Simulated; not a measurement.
```
Rh
1.0
     2.72137    0.00000    0.00000
    -1.36069    2.35678    0.00000
     0.00000    0.00000    4.39624
Rh
2
Direct
  0.66667 0.33333 0.75000
  0.33333 0.66667 0.25000
```

Space group P6₃/mmc; a cell that goes back to a database of computed crystals (as listed there, or changed since), not necessarily the ambient phase; computed without spin polarisation.

Level of theory: DFT PBE, scalar-relativistic, plane waves, PAW.

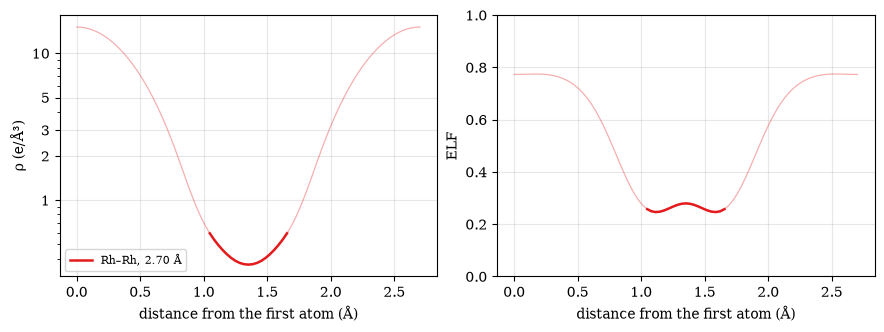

Rh. Valence electron density and electron localisation function along straight lines between neighbouring atoms. Thin, pale parts lie inside the atomic spheres.

In a PAW calculation such maps are meaningful between the atoms, not at the nuclei.

What can be read from the curves?

Rh–Rh (2.70 Å): ρ is about 0.36 e/Å³ halfway; the ELF is about 0.30 at the midpoint (no shared electron pair shows on this line).

Timing: the PBE cell relaxation behind this (2 atoms in its input) needed 8 s on 2 threads of Arm Neoverse V1, with a peak memory of 0.34 GiB. The host was shared, and the program was a development build.
